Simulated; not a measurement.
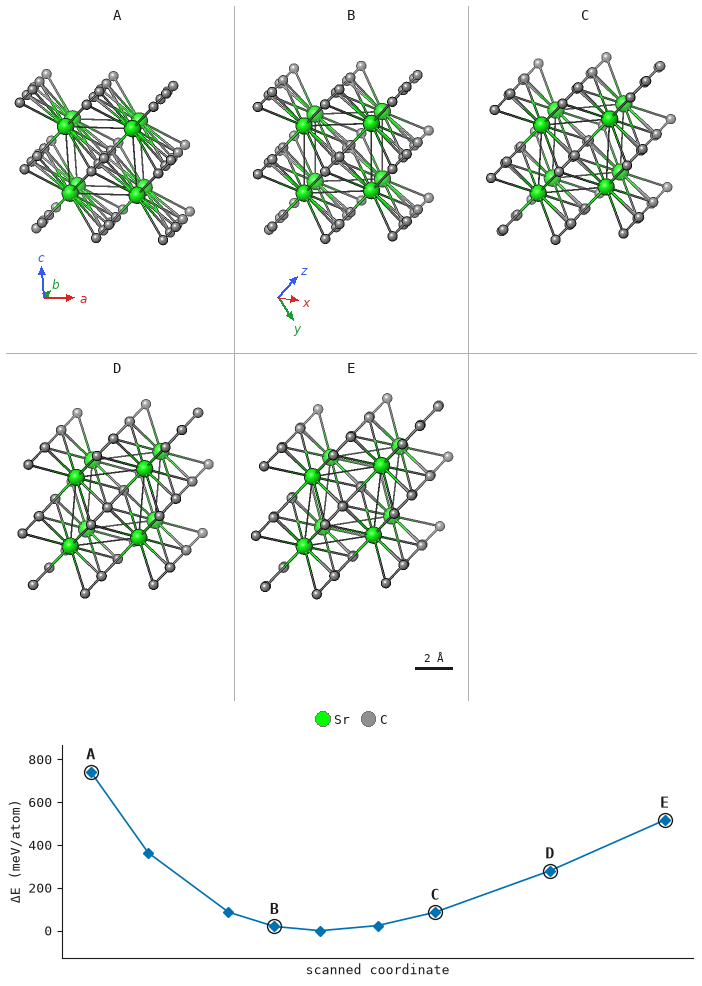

Frames of a one-coordinate scan of solid SrC$_{2}$ (R-3m). x, y and z are the Cartesian axes of the input. A ball-and-stick model of the cell of the calculation, seen slightly off an axis.

Theory: DFT PBEsol, scalar-relativistic, plane waves, PAW. Settings: plane-wave cutoff 420 eV; k-point mesh 9 × 9 × 9; occupations gaussian; smearing width 0.05 eV; no spin polarisation. Energies (free energies at the smearing named) are counted from the cell as listed in its source, which wasn't relaxed.

What is being scanned?

Answer. The ratio of the cell's length along z to its lengths across, counted as 1 for the reference, is changed at fixed volume (a c/a path), with the atoms kept at their fractional coordinates. In the frames the relative ratio is 0.80 (A), 0.96 (B), 1.10 (C), 1.20 (D), 1.30 (E). Of the computed points the lowest is at the relative ratio 1.00, 0 meV/atom. The end points stand at 742 meV/atom (0.80) and 517 meV/atom (1.30). The unrelaxed reference is under a pressure of −3.0 GPa. The distortion keeps the space group R-3m. At the relative ratio 1.30 the cell of the drawing goes a 3.711 → 3.827 Å, b 3.711 → 3.827 Å, c 3.711 → 3.827 Å, α 85.4° → 74.1°, β 85.4° → 74.1°, γ 85.4° → 74.1°.

Run times: 9 of the runs behind this (PBEsol single point; inputs of 3 atoms) took 3.9 to 4.5 s of wall time each (median 4 s), on one thread (processor not recorded). Launch command: `dft run input.yaml --threads 1 --pin off --max-ram 1228MiB --backend cpu --events-out ev --progress --plain --runs-dir out`. The program was a development build.
